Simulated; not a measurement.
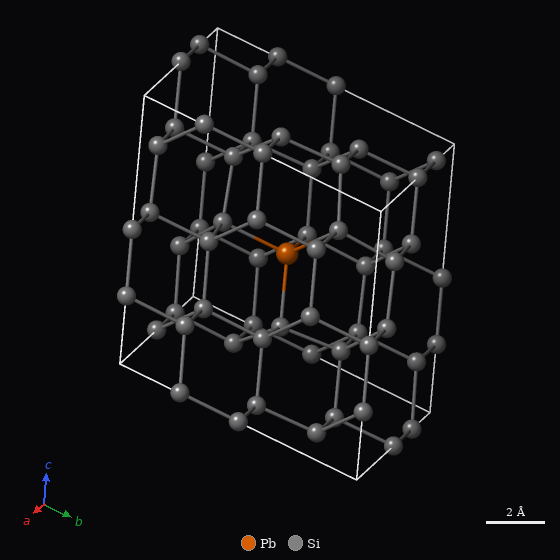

The image is a ball-and-stick drawing of a crystal, viewed slightly off an axis. The wireframe shows the supercell. The host is Si, in a cell of 32 sites, and the cell is neutral.

Q: What imperfection does the supercell contain?

A: Lead on a silicon site (a substitutional impurity). It is bonded to four Si in a tetrahedral arrangement at about 2.6 Å.

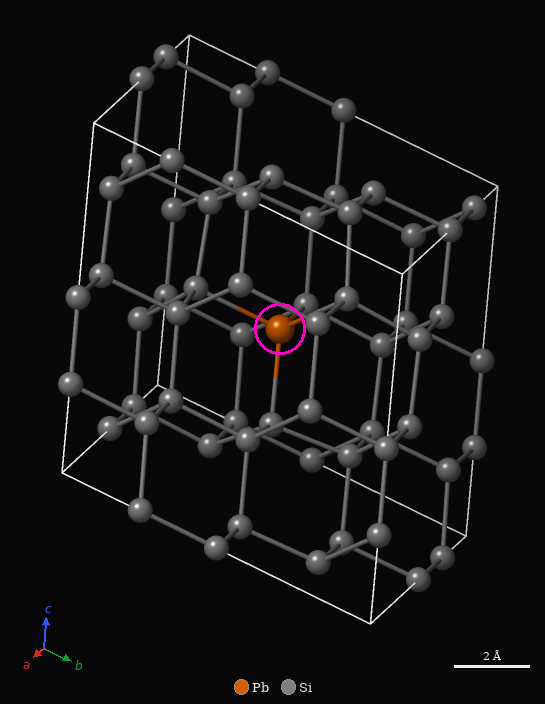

The same cell with a ring at the defect's site.

The atoms were relaxed in the host's cell with DFT PBEsol, scalar-relativistic, plane waves, PAW.

The PBEsol relaxation behind this (32 atoms in its input) needed 2.2 min on 4 threads of Arm Neoverse V2, with a peak memory of 1.9 GiB. The machine was shared, and the program was a development build.
